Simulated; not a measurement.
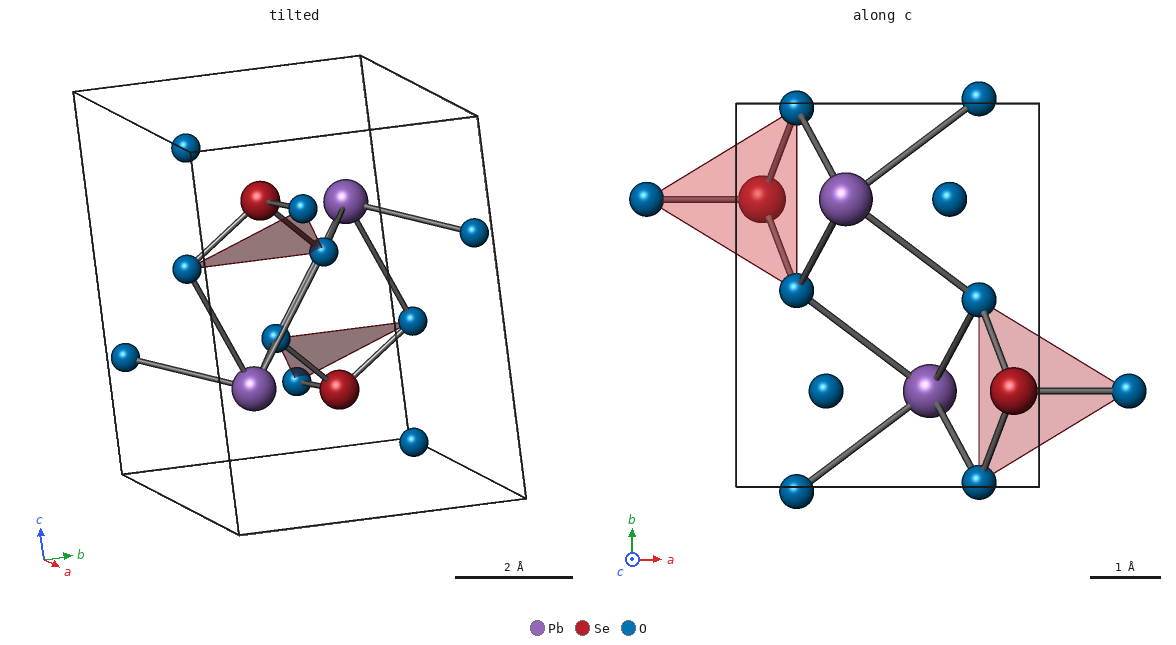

We look at a polyhedral model of the crystal slightly off an axis and along the c axis. Atoms at the boundary of the conventional unit cell (the box) are drawn once for each face, edge or corner they touch. Some atoms of the next cells are drawn as well. Cell: a = 4.54 Å, b = 5.52 Å, c = 6.64 Å, α = 90.00°, β = 106.55°, γ = 90.00°.

The structure is a structure as deposited in the Crystallography Open Database; no relaxation was done. An electronic-structure calculation with the program was run on it.

Summary of the structure:

Answer. The formula is PbSeO3. Space group P2_1/m (No. 11), lattice primitive monoclinic. The cell has 10 atoms, namely 2 Pb, 2 Se, 6 O. With all contacts inside bonding distance counted, the coordination numbers are Pb 4, Se 3 and O 1 to 3 (mean 2.3).

The numbers come from an electronic-structure code, DFT, PAW plane waves, HSE06, using a 420 eV plane-wave basis, Brillouin-zone sampling on a 3×2×2 mesh, Fermi-Dirac smearing of 0.1 eV, no spin polarisation.

How large a gap does the method give, if there is one?

Answer. An insulator at this level, with a gap of 4.64 eV on the k-mesh.

What charge does Bader's analysis assign to each element?

Answer. Pb +1.53 e; Se +2.03 e; O -1.19 e.

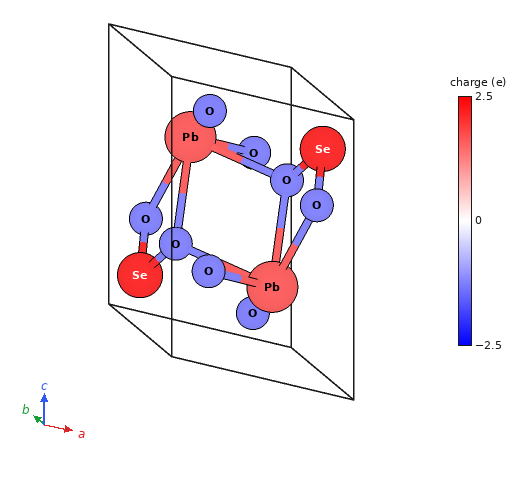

The atoms coloured by those charges. The run's cell of 10 atoms is drawn.

Is this an equilibrium geometry for the method given?

Answer. No. The largest force is 1.23 eV/Å, on Se. The pressure is -1.2 GPa. The stress isn't hydrostatic: its largest component is 2.0 GPa in size.

The run behind this (10 atoms in its input) took 96 s (wall time) on 2 threads (processor not recorded). The program was a development build.
